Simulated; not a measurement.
The calculation's input:

```
crystal:
  lattice:
    - [4.2677985334, 0.0, 5.2715318497]
    - [-5.1609175396, 5.2121208449, 0.0053571393]
    - [-5.1609175396, -5.2121208449, 0.0053571393]
  atoms:
    - { symbol: Hf, position: [0.7083732276, 0.9448498408, 0.4877885583] }
    - { symbol: Hf, position: [0.7083732276, 0.4448498408, 0.9877885583] }
    - { symbol: Hf, position: [0.7916267724, 0.0122114417, 0.0551501592] }
    - { symbol: Hf, position: [0.7916267724, 0.5122114417, 0.5551501592] }
    - { symbol: Hf, position: [0.2916267724, 0.5551501592, 0.0122114417] }
    - { symbol: Hf, position: [0.2916267724, 0.0551501592, 0.5122114417] }
    - { symbol: Hf, position: [0.2083732276, 0.4877885583, 0.4448498408] }
    - { symbol: Hf, position: [0.2083732276, 0.9877885583, 0.9448498408] }
    - { symbol: Se, position: [0.9766481039, 0.1351254423, 0.3923389989] }
    - { symbol: O, position: [0.9766481039, 0.6351254423, 0.8923389989] }
    - { symbol: O, position: [0.5233518961, 0.6076610011, 0.3648745577] }
    - { symbol: O, position: [0.5233518961, 0.1076610011, 0.8648745577] }
    - { symbol: O, position: [0.0233518961, 0.3648745577, 0.1076610011] }
    - { symbol: O, position: [0.0233518961, 0.8648745577, 0.6076610011] }
    - { symbol: O, position: [0.4766481039, 0.8923389989, 0.1351254423] }
    - { symbol: O, position: [0.4766481039, 0.3923389989, 0.6351254423] }
    - { symbol: O, position: [0.3484185087, 0.804973257, 0.4763254661] }
    - { symbol: O, position: [0.3484185087, 0.304973257, 0.9763254661] }
    - { symbol: O, position: [0.1515814913, 0.5236745339, 0.695026743] }
    - { symbol: O, position: [0.1515814913, 0.0236745339, 0.195026743] }
    - { symbol: O, position: [0.6515814913, 0.695026743, 0.0236745339] }
    - { symbol: O, position: [0.6515814913, 0.195026743, 0.5236745339] }
    - { symbol: O, position: [0.8484185087, 0.9763254661, 0.804973257] }
    - { symbol: O, position: [0.8484185087, 0.4763254661, 0.304973257] }
  host:
    lattice:
      - [5.1609175396, 0.0, -0.0053571393]
      - [0.0, 5.2121208449, 0.0]
      - [-0.8931190063, 0.0, 5.2768889889]
    atoms:
      - { symbol: Hf, position: [0.2757348285, 0.4570612825, 0.7083732276] }
      - { symbol: Hf, position: [0.7242651715, 0.9570612825, 0.7916267724] }
      - { symbol: Hf, position: [0.7242651715, 0.5429387175, 0.2916267724] }
      - { symbol: Hf, position: [0.2757348285, 0.0429387175, 0.2083732276] }
      - { symbol: O, position: [0.4491836627, 0.7427864434, 0.9766481039] }
      - { symbol: O, position: [0.5508163373, 0.2427864434, 0.5233518961] }
      - { symbol: O, position: [0.5508163373, 0.2572135566, 0.0233518961] }
      - { symbol: O, position: [0.4491836627, 0.7572135566, 0.4766481039] }
      - { symbol: O, position: [0.0671197856, 0.3286477909, 0.3484185087] }
      - { symbol: O, position: [0.9328802144, 0.8286477909, 0.1515814913] }
      - { symbol: O, position: [0.9328802144, 0.6713522091, 0.6515814913] }
      - { symbol: O, position: [0.0671197856, 0.1713522091, 0.8484185087] }
basis:
  ecutwfc: 420
  xc_grid: 2
kpoints:
  mp_grid: { grid: [2, 2, 2], shift: [0.5, 0.5, 0.5] }
hamiltonian:
  xc: pbe
scf:
  occupations: { method: gaussian, width: 0.02 }
output:
  forces: true
  stress: false
  eigenvalues: true
  charged_corrections: { defect_position: [0.9766481, 0.13512544, 0.392339] }
  write_density: true
  write_potential: true
  elf: true
  volumetric_format: npy
relax:
  adjacent_minimum: "off"
  f_tol: 0.03
  max_steps: 40
```

Command:

```sh
dft run input.yaml --threads 8 --pin off --max-ram 16384MiB --backend cpu --events-out ev --progress --plain --runs-dir out
```

The fields are those of the relaxed geometry.

Method: DFT PBE, scalar-relativistic, plane waves, PAW.

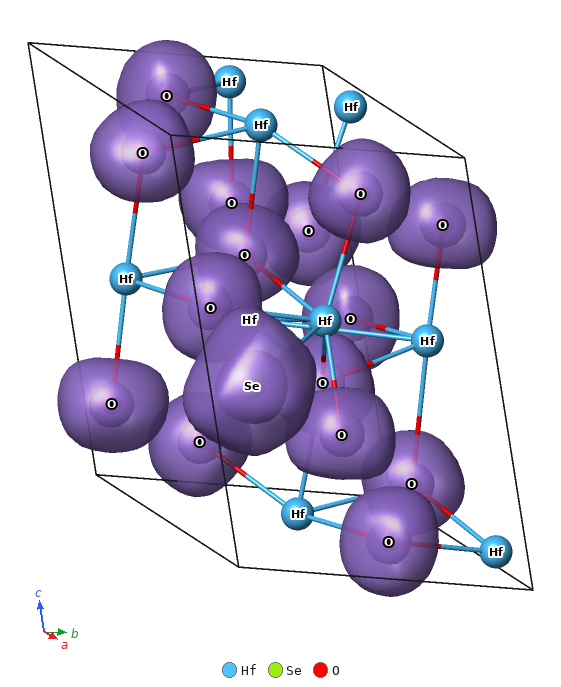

Hf₈SeO₁₅ (cell with a defect). Isosurface of the electron localisation function at 0.7 (purple), seen slightly off an axis. Core shells and regions of very low density are left out. Sticks mark near contacts.

**What do the ELF domains correspond to?**

The ELF exceeds this value in 15 regions wrapped around O (the valence shell of each) and one region wrapped around Se (its valence shell), counted in one cell of 24 atoms. Any copies at cell faces, edges or corners count once. Along the contacts the grid gives the following. Hf–O (1.95 Å): the ELF peaks at about 0.80 in the valence shell of O, 0.6 Å from its nucleus, and drops to about 0.20 between the two atoms; no localised pair shows between them. Hf–Se (2.33 Å): the ELF is about 0.45 at the midpoint.

**Metal or insulator at this level of theory?**

It is gapped, with a Kohn–Sham gap of 3.3 eV at the computed k-points (the band edges may lie off the mesh, which would make the gap smaller).

Run time: the PBE relaxation behind this (24 atoms in its input) took 44 s of wall time on 8 threads of Arm Neoverse V1, with a peak memory of 1.2 GiB. The machine was shared, and the program was a development build.
